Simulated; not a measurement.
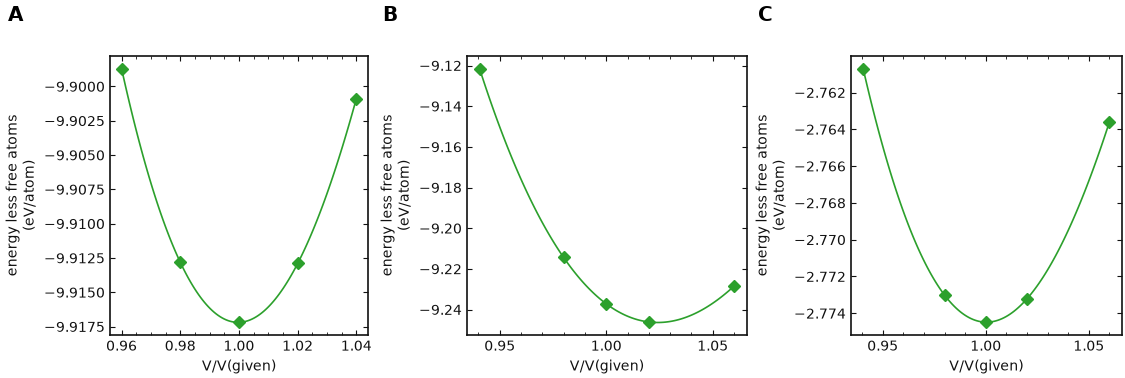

Each panel shows the energy less free atoms against V/V(given) for one of these solids: CuI, F-43m (No. 216), 28.1 Å³/atom; Ir, Fm-3m (No. 225), 14.1 Å³/atom; MoC, Fm-3m (No. 225), 10.4 Å³/atom.

Method: periodic Kohn-Sham DFT of a crystal at fixed atoms, scaled to the stated factor times the given cell; pressure positive in compression, energy less spherical unpolarised free atoms. Level: PBE.

### Which panel belongs to which solid?

A is MoC (energy less free atoms from −9.9172 eV/atom to −9.8987 eV/atom, V0 10.41 Å³/atom, B0 333 GPa); B is Ir (energy less free atoms from −9.2461 eV/atom to −9.1215 eV/atom, V0 14.49 Å³/atom, B0 347 GPa); C is CuI (energy less free atoms from −2.7745 eV/atom to −2.7607 eV/atom, V0 28.09 Å³/atom, B0 39 GPa).

For CuI, limits of the calculation: no spin-orbit coupling on heavy atoms.

For Ir, limits of the calculation: no spin-orbit coupling on heavy atoms.

Run times: 15 timed runs behind this needed 17 to 52 s of wall time each (median 39 s), on one thread of Arm Neoverse V1 (where recorded). Some hosts were shared with other jobs. The program was a development build.
